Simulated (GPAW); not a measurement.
System: TiO₂ (space group P4_2/mnm).

Computed with GPAW 26.7.0: PAW DFT in plane waves, on a grid or in atomic orbitals, no spin polarisation; energies at scaled volumes of the given cell, shape and fractions fixed, counted from the fit's minimum, third-order Birch-Murnaghan fit. All runs: no spin polarisation.

| setting | value |
| --- | --- |
| k mesh | 4×4×6 |
| occupations | Fermi–Dirac |
| smearing width | 0.05 eV |
| wave cutoff | 800 eV |

Settings that differ: C09-vdW: potentials GPAW-PAW-data-sets-(gpaw-data-1.2.1); LDA: potentials PAW-data-sets-made-by gpaw-setup-for-the-functional.

What does the calculation give for the energy against volume, with one curve for each functional? The cases: C09-vdW; LDA.

The fitted equilibrium volumes, smallest first, are LDA 10.122, C09-vdW 10.445 Å³/atom. The fitted bulk moduli, smallest first, are C09-vdW 243.4, LDA 262.1 GPa.

C09-vdW:
```tsv
volume (Å³/atom)	energy (meV/atom)
9.81	32.78
10.02	14.27
10.23	3.59
10.44	-0.04
10.64	2.82
10.85	11.34
11.06	25.00
```

LDA:
```tsv
volume (Å³/atom)	energy (meV/atom)
9.81	8.33
10.02	0.90
10.23	0.86
10.44	7.54
10.64	20.19
10.85	38.20
11.06	61.03
```

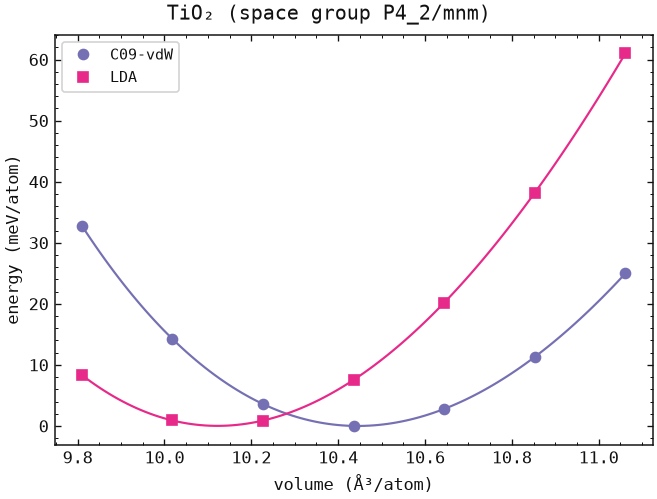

Note: coarse k mesh; the atomic fractions, and in a volume scan the shape, are frozen while scaling, which makes layered, chain and framework solids too stiff.

Wall times with 6 atoms in the input: C09-vdW equation of state, 6.1 min on one thread of Intel Xeon Platinum 8375C (Ice Lake); LDA equation of state, 9.2 min on one thread of Arm Neoverse V1. The times give a sense of scale, and aren't a controlled comparison. The hosts were shared with other jobs, which can slow a run.
